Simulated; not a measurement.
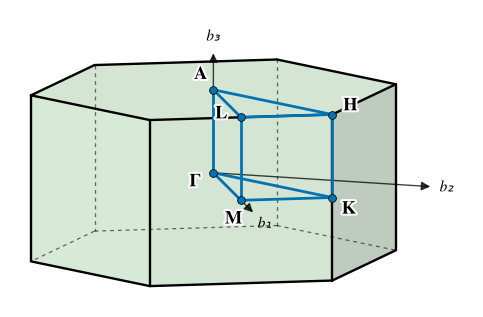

Crystal: GaSb, the geometry relaxed with the program, DFT PBE, scalar-relativistic, plane waves, PAW. The first Brillouin zone and its special points. The drawing is computed from the coordinates (standard cell, symmetry found to 0.002 Å).

Space group No. 186, P6_3mc; a = 4.380 Å, b = 4.380 Å, c = 7.216 Å, α = 90.00°, β = 90.00°, γ = 120.00°.

Labels and path follow the convention of Hinuma et al. (2017), as computed by seekpath; the arrows show the directions of the reciprocal primitive vectors b₁, b₂, b₃, in which coordinates are given; lengths include the factor 2π.

List the special points with their coordinates and distances from Γ.

Answer.
```json
{"point": "Γ", "k₁": "0", "k₂": "0", "k₃": "0", "length of k (1/Å)": "0.000"}
{"point": "A", "k₁": "0", "k₂": "0", "k₃": "1/2", "length of k (1/Å)": "0.435"}
{"point": "K", "k₁": "1/3", "k₂": "1/3", "k₃": "0", "length of k (1/Å)": "0.956"}
{"point": "H", "k₁": "1/3", "k₂": "1/3", "k₃": "1/2", "length of k (1/Å)": "1.051"}
{"point": "M", "k₁": "1/2", "k₂": "0", "k₃": "0", "length of k (1/Å)": "0.828"}
{"point": "L", "k₁": "1/2", "k₂": "0", "k₃": "1/2", "length of k (1/Å)": "0.936"}
```

What is the zone's volume?

Answer. (2π)³ over the primitive cell's volume of 119.88 Å³: 2.07 Å⁻³.

Run time: a run of the PBE cell relaxation behind this (4 atoms in its input) took 2 min (wall time) on one thread of Intel Xeon Platinum 8488C (Sapphire Rapids), with a peak memory of 0.58 GiB. The command was `dft run input.yaml --threads 1 --pin off --max-ram 2560MiB --backend cpu --events-out ev --progress --plain --runs-dir out`. The host was shared with other jobs. The program was a development build.
